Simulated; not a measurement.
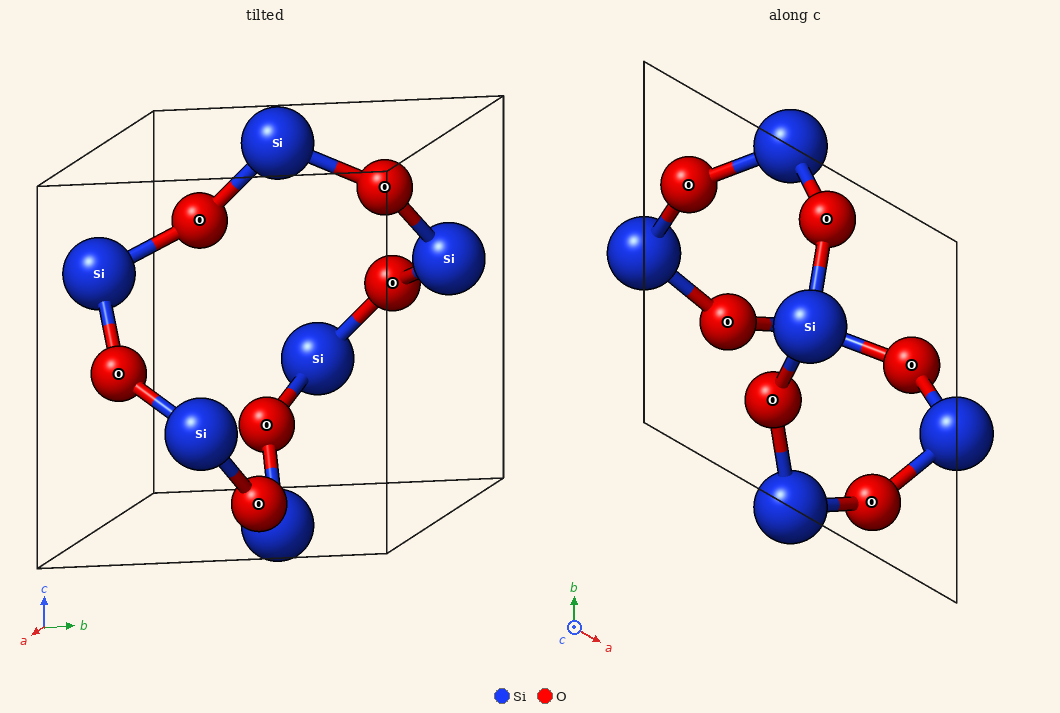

Ball-and-stick representation of a periodic structure, projected slightly off an axis and along the c axis. The frame is the conventional unit cell; atoms at its boundary are shown with their periodic copies.

SiO$_{2}$, space group P3_221 (No. 154), a = 4.919 Å, b = 4.919 Å, c = 5.415 Å, α = 90.00°, β = 90.00°, γ = 120.00°. The starting point was a structure listed in the Materials Project. Earlier steps of the study may have refined or changed the cell and positions. An electronic-structure calculation with the program was run on it.

This one geometry was computed with an electronic-structure code (DFT, plane waves, PAW) at four levels of theory: r2SCAN, PBE, PBE0 and HSE06. It was relaxed beforehand with r2SCAN.

### Which level gives the highest pressure at this volume, and what does that say about its equilibrium volume?

Highest: PBE (5.5 GPa), which points to the largest equilibrium volume. Lowest, with the smallest volume: r2SCAN (0.0 GPa), PBE0 (0.0 GPa) and HSE06 (0.1 GPa). Levels within 0.5 GPa of each other can't be told apart.

### How does the band gap change with the level of theory?

PBE: a gap of 5.95 eV, indirect; r2SCAN: a gap of 6.60 eV, indirect; HSE06: a gap of 7.79 eV, indirect; PBE0: a gap of 8.55 eV, indirect.

### Collect the results in a table.

| level | cutoff (eV) | k-mesh of the run's cell | gap (eV) | pressure (GPa) |
| --- | --- | --- | --- | --- |
| r2SCAN | 500 | 6×6×6 | 6.60 | 0.0 |
| PBE | 420 | 6×6×6 | 5.95 | 5.5 |
| PBE0 | 420 | 6×6×4 | 8.55 | 0.0 |
| HSE06 | 420 | 6×6×4 | 7.79 | 0.1 |

Gaps are taken on the k-mesh, the band path or extra points of each run.

Wall times with 9 atoms in the input: PBE band structure, 11 s; r2SCAN single point, 14 s; PBE0 single point, 4.3 min; HSE06 single point, 4.3 min. They ran on 4 threads of AMD EPYC (Zen 3). Launch command: `dft run input.yaml --threads 4 --pin off --max-ram 6451MiB --backend cpu --events-out ev --progress --plain --runs-dir out`. Each time covers all that its run computed. The hosts were shared, so the times are rough. The program was a development build.
